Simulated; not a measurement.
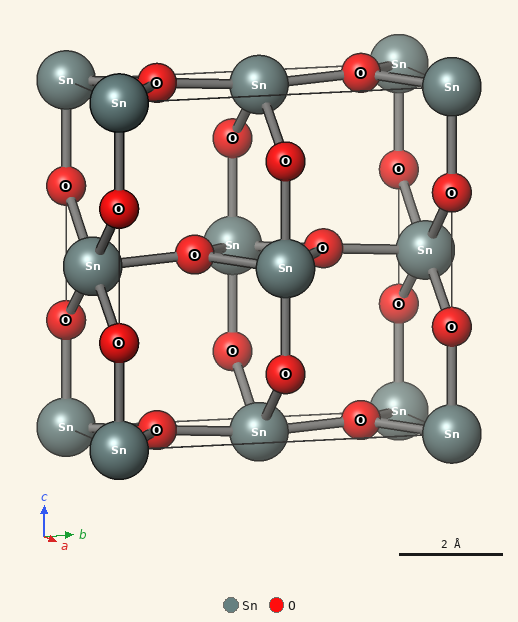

Fig. 1: The input geometry (ball-and-stick view of the cell 2 times as large as that of the calculation, set on its symmetry axes, seen slightly off an axis). An atom can appear more than once, as a periodic image. Near neighbours in the periodic cell (some may lie outside the picture): Sn has 6 O at 2.07 to 2.11 Å; O has 3 Sn at 2.07 to 2.11 Å.

## SnO₂: single-point calculation

System: SnO₂ (6 atoms in the cell).
Method: DFT, PBE, plane waves, PAW, spin-polarised.

The structure derives from an entry of the Crystallography Open Database. Some settings of this run were made unusual or wrong on purpose.

### Input file
```yaml
crystal:
  lattice:
    - [4.8277050007, 0.0, 0.0]
    - [0.0, 4.8277050007, 0.0]
    - [0.0, 0.0, 3.2379909335]
  atoms:
    - { symbol: Sn, position: [-0.0005326032, -0.0005326032, 0.0] }
    - { symbol: Sn, position: [0.4960092819, 0.4960092819, 0.5] }
    - { symbol: O, position: [0.30800705, 0.30800705, 0.0] }
    - { symbol: O, position: [0.2087741074, 0.8219842808, 0.5] }
    - { symbol: O, position: [0.6947968766, 0.6947968766, 0.0] }
    - { symbol: O, position: [0.8219842808, 0.2087741074, 0.5] }
basis:
  ecutwfc: 420
kpoints:
  mp_grid: { grid: [6, 6, 8] }
hamiltonian:
  xc: pbe
scf:
  occupations: { method: gaussian, width: 0.05 }
  max_iter: 75
output:
  forces: true
  eigenvalues: true
  stress: true
magnetization:
  spin_polarized: true
  initial_magnetization: 1
```

Run on 2 threads of Arm Neoverse V2, 24 GiB of memory available, shared host.

Command:
```bash
dft run input.yaml --threads 2 --pin off --max-ram 5120MiB --backend cpu --events-out ev --progress --plain --runs-dir out
```

### Output
```
Engine: dft, aarch64-unknown-linux-gnu
Pseudopotentials: kind: paw
Pseudopotential: Sn, paw, valence charge 14, recommended cutoff 420 eV (normal), Sn.paw
Pseudopotential: O, paw, valence charge 6, recommended cutoff 420 eV (normal), O.paw
Functional definition: PBE
  parameter kappa = 0.804
  parameter beta = 0.06672455060314922
  exchange = pbe_x(kappa = kappa, mu = beta*pi^2/3)
  correlation = pbe_c(beta = beta)
Crystal: 6 atoms, lattice volume = 75.467 Å³
Basis set: ecut = 420 eV, 1495 PW (Γ), exchange–correlation on 72×72×48 points (8 copies of the dense FFT grid, shifted against one another)
Bands: 33, of which v1, the nominal top of the filled ones, is band 26 counted from 1 (25 counted from 0)
Symmetry: 4 space group operations
Space group: Amm2 (ITA 38), of the structure as read, at distance tolerance 4.2e-5 Å
Magnetic group: BNS 38.187 (UNI 285), of the structure as read, at distance tolerance 4.2e-5 Å
k-points: 65 of 288 (time reversal used)
Non-local potential: Sn, projectors of the file, l = 0: 2, l = 1: 2, l = 2: 2, l = 3: 2
Non-local potential: O, projectors of the file, l = 0: 2, l = 1: 2, l = 2: 1
PAW form: soft (Blöchl's): semilocal exchange-correlation on the pseudo side does not see the compensation charge
PAW one-centre angular grid: Sn, 590 points (default); XC on 64 Gauss nodes
PAW one-centre angular grid: O, 110 points (default); XC on 64 Gauss nodes
Initial density: superposition of atomic densities (chi_scale 0.1, normalization cell, long waves kept (reshape's long-wave potential 0.00 eV rms))
Starting moments: Σ|m| = 1 μB on 6 of 6 sites
Initial wavefunctions: pseudopotential atomic-orbital guess
Functional: x = pbe(κ = 0.804, μ = 0.2195149727645171), c = pbe(β = 0.06672455060314922)
SCF iter   1: F=—  HF=-14316.850477 eV  |F-HF|=—  |Δ(HF+E_count)|=         —  Δρ=4.09e-2 (↑3.49e-2 ↓4.09e-2)  dr2=3.04e0  dr2_m=7.66e-2  M=1.000 μB ∫|m|=1.022 μB  β_m=1.00  ethr=3.10e-3  ⟨swp⟩=6.0  Hψ=19162  notcnv=0  defer=25
preconditioner: auto → Kerker (q_TF=auto, 2.564 Å⁻¹)  [metal: Δε(μ)=0.004 eV  Ē_g=19.811 eV  σ=0.050 eV  W_gap=0.04  n_scr=18 (ndim 8)  ℏωp=30.8 eV  f_vac=0.000  D(μ)=3.14/eV (n_scr^D=30)]
spin=Collinear: Kerker preconditioning applied to the charge; magnetization (m = ρ↑ − ρ↓) channel mixes plain (no charge-response kernel on spin).
SCF iter   2: F=—  HF=-14318.285551 eV  |F-HF|=—  |Δ(HF+E_count)|=         —  Δρ=3.83e-2 (↑2.89e-2 ↓3.83e-2)  dr2=1.87e0  dr2_m=1.57e-1  M=0.000 μB ∫|m|=0.134 μB  β_m=0.30  ethr=3.10e-3  ⟨swp⟩=2.0  Hψ=5913  notcnv=0  defer=304
Mixer restart at iter 2: flushing history
preconditioner: auto → Resta (q_TF=auto, 2.564 Å⁻¹)  ε∞=3.4  [insulator: Δε(μ)=0.747 eV  Ē_g=20.047 eV  σ=0.050 eV  W_gap=1.00  n_scr=18 (ndim 8)  ℏωp=30.8 eV  f_vac=0.000  D(μ)=0.00/eV (n_scr^D=0)  ε∞_Penn≈3.4]
spin=Collinear: Resta preconditioning applied to the charge; magnetization (m = ρ↑ − ρ↓) channel mixes plain (no charge-response kernel on spin).
SCF iter   3: F=—  HF=-14318.030068 eV  |F-HF|=—  |Δ(HF+E_count)|=   2.55e-1  Δρ=2.49e-2 (↑2.20e-2 ↓2.49e-2)  dr2=7.68e-1  dr2_m=8.31e-2  M=0.000 μB ∫|m|=0.104 μB  β_m=0.30  ethr=3.10e-3  ⟨swp⟩=2.0  Hψ=4613  notcnv=0  defer=304
SCF iter   4: F=—  HF=-14317.912235 eV  |F-HF|=—  |Δ(HF+E_count)|=   1.18e-1  Δρ=1.44e-2 (↑1.44e-2 ↓8.83e-3)  dr2=1.06e-1  dr2_m=4.41e-2  M=0.000 μB ∫|m|=0.081 μB  β_m=0.30  ethr=1.48e-3  ⟨swp⟩=2.8  Hψ=7787  notcnv=0  defer=316
SCF iter   5: F=—  HF=-14317.917240 eV  |F-HF|=—  |Δ(HF+E_count)|=   5.01e-3  Δρ=7.52e-3 (↑4.70e-3 ↓7.52e-3)  dr2=1.23e-2  dr2_m=2.36e-2  M=0.000 μB ∫|m|=0.063 μB  β_m=0.30  ethr=2.03e-4  ⟨swp⟩=2.9  Hψ=8762  notcnv=0  defer=346
SCF iter   6: F=—  HF=-14317.920490 eV  |F-HF|=—  |Δ(HF+E_count)|=   3.25e-3  Δρ=4.53e-3 (↑4.53e-3 ↓4.46e-3)  dr2=2.85e-3  dr2_m=1.28e-2  M=0.000 μB ∫|m|=0.049 μB  β_m=0.30  ethr=2.36e-5  ⟨swp⟩=2.0  Hψ=5799  notcnv=0  defer=346
SCF iter   7: F=—  HF=-14317.926284 eV  |F-HF|=—  |Δ(HF+E_count)|=   5.79e-3  Δρ=3.20e-3 (↑3.18e-3 ↓3.20e-3)  dr2=2.04e-4  dr2_m=6.97e-3  M=0.000 μB ∫|m|=0.039 μB  β_m=0.30  ethr=5.48e-6  ⟨swp⟩=2.0  Hψ=7884  notcnv=0  defer=346
SCF iter   8: F=—  HF=-14317.927647 eV  |F-HF|=—  |Δ(HF+E_count)|=   1.36e-3  Δρ=2.45e-3 (↑2.27e-3 ↓2.45e-3)  dr2=5.28e-5  dr2_m=3.84e-3  M=0.000 μB ∫|m|=0.030 μB  β_m=0.30  ethr=3.92e-7  ⟨swp⟩=2.0  Hψ=6008  notcnv=0  defer=346
Mixer restart at iter 8: flushing history
spin-set hold released at iteration 8 (site moments contracting): the magnetisation degrees of freedom join the quasi-Newton model from the next iteration; the mixer history was flushed
SCF iter   9: F=—  HF=-14317.928374 eV  |F-HF|=—  |Δ(HF+E_count)|=   7.27e-4  Δρ=1.81e-3 (↑1.70e-3 ↓1.81e-3)  dr2=2.60e-5  dr2_m=2.13e-3  M=0.000 μB ∫|m|=0.024 μB  β_m=0.65  ethr=1.01e-7  ⟨swp⟩=2.5  Hψ=7418  notcnv=0  defer=346
SCF iter  10: F=—  HF=-14317.929277 eV  |F-HF|=—  |Δ(HF+E_count)|=   9.02e-4  Δρ=8.84e-5 (↑7.95e-5 ↓8.84e-5)  dr2=9.86e-7  dr2_m=4.68e-6  M=0.000 μB ∫|m|=0.003 μB  β_m=0.76  ethr=5.00e-8  ⟨swp⟩=3.0  Hψ=8747  notcnv=0  defer=346
SCF iter  11: F=—  HF=-14317.929272 eV  |F-HF|=—  |Δ(HF+E_count)|=   4.56e-6  Δρ=3.92e-5 (↑3.92e-5 ↓2.19e-5)  dr2=9.15e-7  dr2_m=4.42e-7  M=0.000 μB ∫|m|=0.001 μB  β_m=0.83  ethr=1.90e-9  ⟨swp⟩=2.5  Hψ=8003  notcnv=0  defer=346
SCF iter  12: F=—  HF=-14317.929273 eV  |F-HF|=—  |Δ(HF+E_count)|=   7.72e-7  Δρ=2.35e-5 (↑1.86e-5 ↓2.35e-5)  dr2=1.00e-6  dr2_m=3.55e-8  M=0.000 μB ∫|m|=0.000 μB  β_m=0.68  ethr=1.76e-9  ⟨swp⟩=3.0  Hψ=8045  notcnv=0  defer=346
SCF iter  13: F=—  HF=-14317.929273 eV  |F-HF|=—  |Δ(HF+E_count)|=   1.72e-7  Δρ=3.31e-6 (↑3.25e-6 ↓3.31e-6)  dr2=1.48e-8  dr2_m=4.35e-9  M=0.000 μB ∫|m|=0.000 μB  β_m=0.74  ethr=1.92e-10  ⟨swp⟩=9.8  Hψ=21413  notcnv=0
SCF iter  14: F=—  HF=-14317.929273 eV  |F-HF|=—  |Δ(HF+E_count)|=   7.08e-9  Δρ=1.76e-6 (↑1.76e-6 ↓1.65e-6)  dr2=4.97e-9  dr2_m=6.59e-10  M=0.000 μB ∫|m|=0.000 μB  β_m=0.74  ethr=2.85e-11  ⟨swp⟩=4.0  Hψ=10776  notcnv=0
SCF iter  15: F=-14317.929273 eV  HF=-14317.929273 eV  |F-HF|=2.24e-10  |Δ(HF+E_count)|=   1.55e-9  Δρ=5.92e-7 (↑4.93e-7 ↓5.92e-7)  dr2=7.28e-10  dr2_m=2.29e-11  M=0.000 μB ∫|m|=0.000 μB  ethr=9.56e-12  ⟨swp⟩=3.0  Hψ=9636  notcnv=0
SCF 1 converged in 15 iterations: F = -14317.929273 eV  dr2 = 7.28e-10
  greatest PAW one-centre occupation: 0.996 electrons in one spin orbital (limit 2), on the Sn atom at site 1 (counted from 0), in its partial waves of l = 2
```

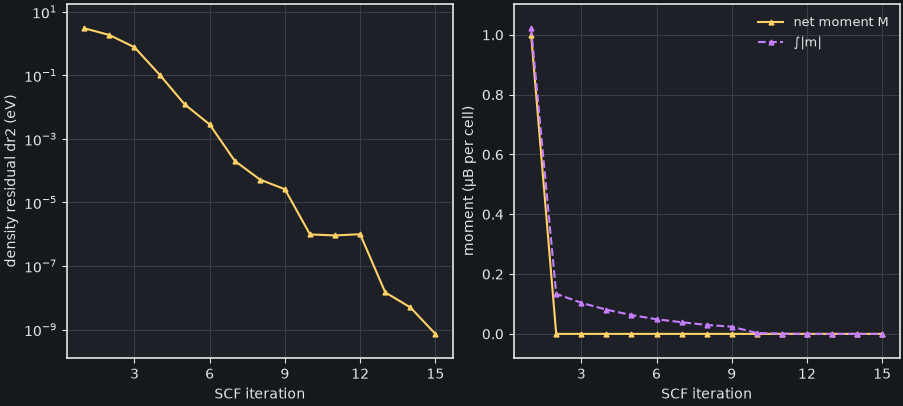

Fig. 2: Convergence of the self-consistent field: density residual dr2 and magnetic moment against the SCF iteration. The residual falls almost steadily, with no more than small rises. The net moment goes from 1.0 to 0.0 μB per cell, and ∫|m| falls to zero.

```
WARN: the starting moments were not kept: the SCF closed with an absolute magnetisation of 3.3e-6 μB, where they sum to 1 μB in size (6 sites). That is at most 0.1 of that sum. Measured as dr2_m measures the in/out step, that magnetisation stands 1.6e-12 eV from none, at or under the dr2_threshold of 1.0e-7 eV: it is no larger than a step whose dr2_m would equal this threshold. The system may hold no moment; this SCF shows only that its start led to no more than that. To try another start: raise the starting moments (crystal.atoms[].spin, magnetization.per_species, magnetization.initial_magnetization, or on a non-collinear deck that types none of these the spinor_matrix: blocks that start its atoms; where the total moment is fixed, keep their sum and leave initial_magnetization as it is; typed ones take the place of any that the run laid by itself, positive ones on a crystal's lanthanoids without a Hubbard term where scf.initial_density.shell_occupations: [] is typed) or, if the notice of its spin-set hold's release reads "site moments contracting" or "site moments show no strong build", lengthen the hold (scf.mixing.spin_hold: { on: { confirm: 4 } }). Each may lead to a state that holds a moment. A second SCF, from the converged charge density, with the starting moments and any scf.initial_density.shell_occupations laid on it anew, would have followed, and was not run: the deck does not ask for one (magnetization.retry_lost_moments is false, the default). To let it run, set magnetization.retry_lost_moments: true and run the deck again, where that key's refused combinations let it; where memory then withholds it, that run's warning says so.
SCF converged after 15 iterations
Magnetization: 0.0000 μB (26.0000 up, 26.0000 down)
Absolute magnetization: 0.0000 μB (∫|ρ↑−ρ↓|, with the PAW one-centre terms)
Spin contamination: 0.0000 ħ² per cell (⟨S²⟩ above its minimum at these occupations)
Per-site moments (μB) at R_I (Å): [(-4.769962159761588e-8, 0.8580450875895229), (-3.914655695683632e-8, 0.852258538783914), (-3.206548980897565e-7, 0.852258538783914), (-2.7404208910809527e-8, 0.862940359744489), (1.3619576796564365e-7, 0.8580450875895229), (-2.740420886882369e-8, 0.862940359744489)]
Free energy (F): -14317.929273 eV
Harris-Foulkes:  -14317.929273 eV  (|F-HF|=2.24e-10)
Internal energy: -14317.929273 eV  (E = F + TS)
E sigma→0 (E₀):  -14317.929273 eV
Fermi energy:    9.086245 eV
--- Per-component energies (eV) ---
  E_band       = -154.507034
  E_kinetic    = 1077.847700
  E_local      = -2960.518832  (includes V_loc(G=0)·N_el)
  E_nonlocal   = 133.794129
  E_hartree    = 1522.534156
  E_xc         = -1053.253441
  E_vxc        = -561.662196  (∫ρ·V_xc dr)
  E_paw        = -8928.203511  (= ΣΔE_a)
  E_vpaw       = -889.045689  (= ΣTr[D̂ρ^β])
  E_aug_tail   = 0.009843  (compensation charges beyond the density's cutoff)
  E_ewald      = -4110.139317
  E_smearing   = -0.000000  (= −TS)
  E_closure    = -0.000000  (closes the sum)
  Σ components = -14317.929273   (vs F -14317.929273, Δ=0.00e0)
--- Forces (eV/Å), atoms counted from 1 ---
  atom   1  Sn     0.05846537     0.05846537     0.00000000
  atom   2  Sn     0.40852512     0.40852512     0.00000000
  atom   3  O     -0.02044089    -0.02044089     0.00000000
  atom   4  O     -0.20149132    -0.22897061     0.00000000
  atom   5  O     -0.01608846    -0.01608846     0.00000000
  atom   6  O     -0.22897061    -0.20149132     0.00000000
  max |Σ_I F_I| component: 7.88e-7 eV/Å
--- Stress (GPa, compression-positive) ---
       -0.167647       0.113593       0.000000
        0.113593      -0.167647       0.000000
        0.000000       0.000000       0.135047
  P = ⅓ Tr σ = -0.0667 GPa (-0.667 kbar)
--- Band table (eV; the first three rows and the last of 130) ---
  k-point 0 ↑: bands = ["-12.2889", "-11.6416", "-11.4401", "-11.4184", "-11.4079", "-11.3392", "-11.3230", "-11.2483", "-11.2170", "-11.2135", "-9.9074", "-8.1930", "-8.1700", "-6.6858", "0.7991", "4.8551", "4.8679", "4.9773", "5.8287", "6.7540", "6.7817", "7.5017", "7.5105", "7.9906", "8.0248", "8.7404", "9.4321", "14.2514", "14.8085", "15.0195", "18.8377", "18.8938", "20.1527"]
  k-point 1 ↑: bands = ["-12.2245", "-11.5826", "-11.5289", "-11.5276", "-11.4158", "-11.3488", "-11.3149", "-11.2486", "-11.2336", "-11.2305", "-9.8204", "-7.9902", "-7.9696", "-6.7866", "0.7995", "4.8266", "4.9985", "5.0023", "5.7671", "5.9284", "6.6158", "6.9704", "6.9705", "8.0307", "8.0395", "8.6319", "10.4361", "14.5913", "15.4209", "15.5720", "17.8772", "19.7167", "20.1067"]
  k-point 2 ↑: bands = ["-12.0576", "-11.7917", "-11.7766", "-11.4576", "-11.3531", "-11.3456", "-11.3005", "-11.2664", "-11.2634", "-11.2504", "-9.5356", "-7.5334", "-7.5162", "-7.1022", "0.8488", "4.1879", "4.6258", "5.3180", "5.3234", "5.9864", "6.0009", "6.2229", "6.2337", "7.9295", "7.9360", "8.3118", "12.0105", "15.0375", "16.7694", "16.8548", "17.2722", "19.9035", "19.9245"]
  k-point 64 ↓: bands = ["-12.1018", "-12.0768", "-11.6637", "-11.6621", "-11.3111", "-11.3093", "-11.2660", "-11.2589", "-11.2200", "-11.2150", "-8.1974", "-8.1818", "-6.9814", "-6.9795", "1.0106", "1.0220", "3.9552", "3.9904", "6.2331", "6.2634", "6.3243", "6.3458", "7.7911", "7.8256", "7.9703", "8.0123", "13.0835", "13.0943", "17.3158", "17.3303", "19.1105", "19.2427", "19.4147"]
```

### Outcome

| quantity | value |
| --- | --- |
| outcome | converged |
| space group (tolerance 0.01 Å) | Amm2 (38) |
| electrons treated | 52 |
| free energy | −14317.9293 eV |
| Fermi energy | 9.086 eV |
| gap on the k-point mesh | 0.69 eV |
| net moment of the cell | 0.00 μB |
| integrated absolute moment | 0.00 μB |
| pressure | −0.07 GPa |
| largest force (length of the vector) | 0.578 eV/Å |
| wall time | 29 s (CPU time 56 s) |
| peak memory | 0.45 GiB |

### Notes

A setting was made wrong on purpose: a spin that needn't suit the system (`magnetization`). It hardly changed the energy here: the run converged to that of the sound run within 1 meV per atom. Warnings of the run: starting moments were lost or changed.
